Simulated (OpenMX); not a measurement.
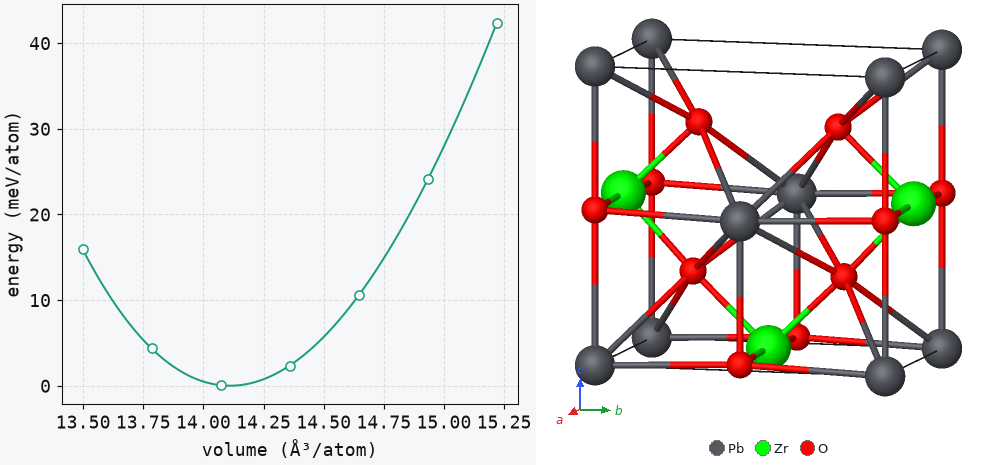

Method: DFT in numerical atomic orbitals with pseudopotentials, no spin polarisation; energies at scaled volumes of the given cell, shape and fractions fixed, counted from the fit's minimum, third-order Birch-Murnaghan fit (OpenMX 3.8.5). Level: LDA.

- k mesh: 7×7×7
- occupations: Fermi–Dirac
- smearing width: 0.05 eV
- potentials: OpenMX 2013 LDA set
- program settings: basis standard, basis files Pb Pb8.0-s3p2d2f1, basis files Zr Zr7.0-s3p2d2, basis files O O6.0-s2p2d1, grid cutoff 6802.85 eV

Structure:
```
CELL_PARAMETERS angstrom
4.13400 0.00000 0.00000
0.00000 2.94500 2.94850
0.00000 -2.94500 2.94850
ATOMIC_POSITIONS crystal
Pb 0.00000 0.00000 0.00000
Zr 0.50000 0.53100 0.53100
O 0.00000 0.52000 0.52000
O 0.50000 0.03800 0.51800
O 0.50000 0.51800 0.03800
```

Figure. Energy against volume for ZrPbO₃, space group Amm2 (No. 38). The conventional cell is drawn beside the plot.

A third-order Birch–Murnaghan fit gives V0 = 14.11 Å³/atom, B0 = 178 GPa and B′ = 4.3. The energy is 15.96 meV/atom at volume 13.50 Å³/atom and 42.40 meV/atom at 15.22 Å³/atom; the lowest computed point is at volume 14.07 Å³/atom (0.06 meV/atom), in a single well.

Caveats: few d functions beyond semicore; spin-orbit coupling left out, heavy elements; the atomic fractions, and in a volume scan the shape, are frozen while scaling, which makes layered, chain and framework solids too stiff.

Cost: 7 of the runs behind this (LDA single point; inputs of 5 atoms) needed 4.5 to 5.1 min of wall time each (median 4.7 min), on one thread of Arm Neoverse V1. Launch command: `openmx ZrPbO3.dat -nt 1 > ZrPbO3.std`. The hosts were shared, so the times are rough.
